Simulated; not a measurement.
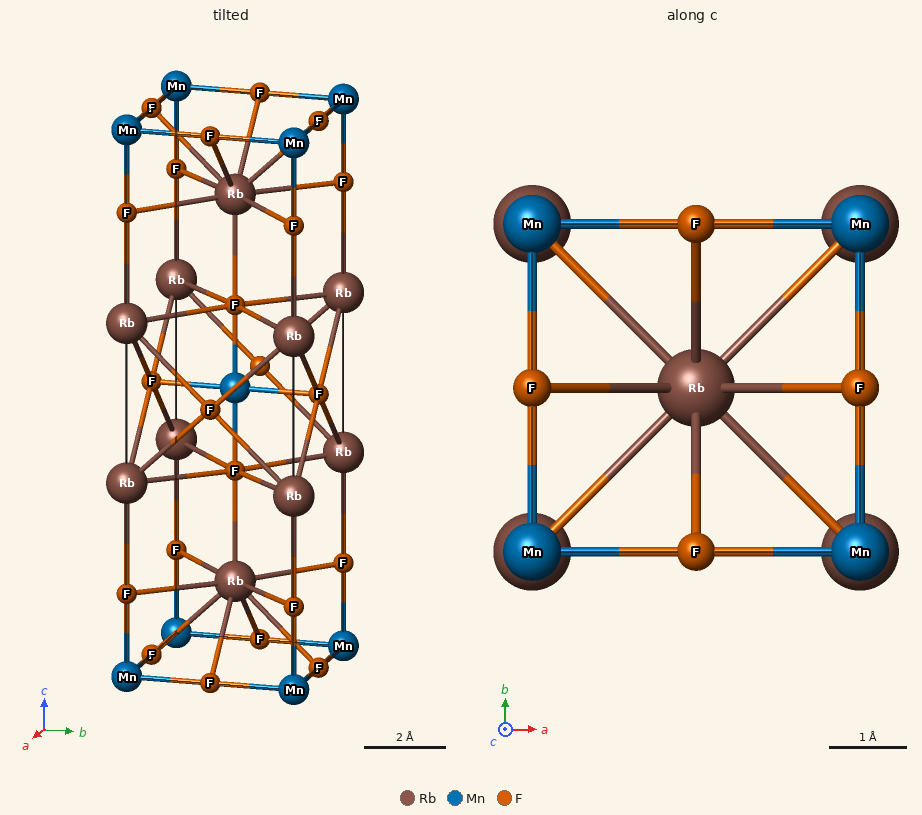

Drawn in the ball-and-stick manner and seen slightly off an axis and along the c axis. Thin lines show the conventional unit cell, with boundary atoms drawn in all their periodic places.

Cell dimensions are a = 4.31 Å, b = 4.31 Å, c = 14.01 Å, α = 90.00°, β = 90.00°, γ = 90.00°.

The bonds drawn are F–Mn up to 2.55 Å, F–Rb up to 3.60 Å (cut-off distances).

Q: Which compound is drawn?

A: Rb2MnF4. The cell holds 4 Rb, 2 Mn, 8 F, counting shared atoms by their share.

Q: Which known structure type is this?

A: K₂NiF₄ type.

Q: Does the bonding give isolated units, chains, sheets or a framework?

A: With all bonds counted the structure is a three-dimensional framework. Leaving out the bonds to Rb, what remains is MnF4 layers parallel to (001).

Its origin is a structure listed in the Materials Project. The geometry is the end of a relaxation with the program, DFT PBE, scalar-relativistic, plane waves, PAW.

Run time: the PBE cell relaxation behind this (7 atoms in its input) took 9.9 min of wall time on one thread of Intel Xeon Platinum 8259CL (Skylake/Cascade Lake), with a peak memory of 0.99 GiB. The host was shared, so the time is rough. The program was a development build.
